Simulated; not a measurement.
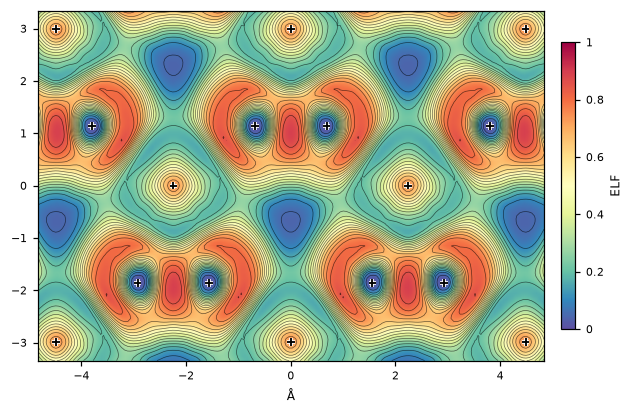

The electron localisation function on a plane through atoms (crosses mark nuclei in the plane).

These are results of Kohn-Sham DFT of a periodic cell, PBE, built-in PAW, not measurements.

Candidates:
A. Si2W, a = 3.21 Å, b = 3.21 Å, c = 7.83 Å, α = 90.00°, β = 90.00°, γ = 90.00°. Space group I4/mmm; computed pressure about 3 GPa in this cell.
B. YNiC2, a = 3.61 Å, b = 4.49 Å, c = 5.98 Å, α = 90.00°, β = 90.00°, γ = 90.00°. Space group Amm2; a structure from a database of computed crystals, not necessarily the ambient phase; computed pressure about 2 GPa in this cell; the program warned that a starting moment wasn't kept; spin-polarised, but the moments vanished.
C. SiO2, a = 4.76 Å, b = 4.76 Å, c = 7.31 Å, α = 90.00°, β = 90.00°, γ = 90.00°. Space group I-42d; a structure from a database of computed crystals, not necessarily the ambient phase; not relaxed (largest force 1.3 eV/Å); computed pressure about 21 GPa in this cell.

### Which candidate gave the map?

Candidate B: YNiC2 on the (100) plane of the conventional cell, which holds Ni and C. C–C (1.37 Å): the ELF peaks at about 0.90 between the atoms. Ni–C (1.93 Å): the ELF peaks at about 0.85 in the valence shell of C, 0.6 Å from its nucleus, and is about 0.30 at the midpoint.

Run times: 3 timed runs behind this (PBE single point; inputs of 3 to 6 atoms) took 4.3 to 22 s of wall time each, on 2 threads of Arm Neoverse V1 or Arm Neoverse V2. Launch command: `dft run input.yaml --threads 2 --pin off --max-ram 5632MiB --backend cpu --events-out ev --progress --plain --runs-dir out`. The hosts were shared with other jobs. The program was a development build.
